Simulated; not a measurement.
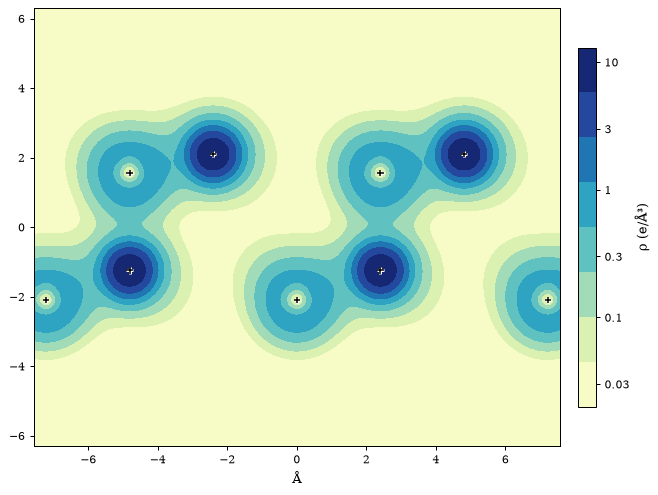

The valence electron density on a plane through atoms (crosses mark nuclei in the plane).

The calculation used DFT PBE+D3(BJ), scalar-relativistic, plane waves, PAW.

Candidates:
A. CdTe, a = 6.52 Å, b = 6.52 Å, c = 6.52 Å, α = 90.00°, β = 90.00°, γ = 90.00°. Space group F-43m.
B. GaSe, a = 3.77 Å, b = 3.77 Å, c = 15.97 Å, α = 90.00°, β = 90.00°, γ = 120.00°. Space group P6₃/mmc.
C. InP (slab), a = 8.33 Å, b = 8.33 Å, c = 20.25 Å, α = 90.00°, β = 90.00°, γ = 120.00°. Relaxed with some atoms or directions held in place (force components of up to 0.4 eV/Å remain).

Question: Which candidate gave the map?

Answer: Candidate C: InP on the (110) plane of the calculation cell, a cut from vacuum to vacuum, which holds P and In. In–P (2.46 Å): the density is about 0.51 e/Å³ at the midpoint. In–P (2.55 Å): ρ at the midpoint is about 0.44 e/Å³.

Cost: 3 timed runs behind this (inputs of 2 to 16 atoms) took 6.5 to 38 s of wall time each, on 1 to 4 threads of various AMD EPYC and Arm Neoverse processors. The hosts were shared, and the program was a development build.
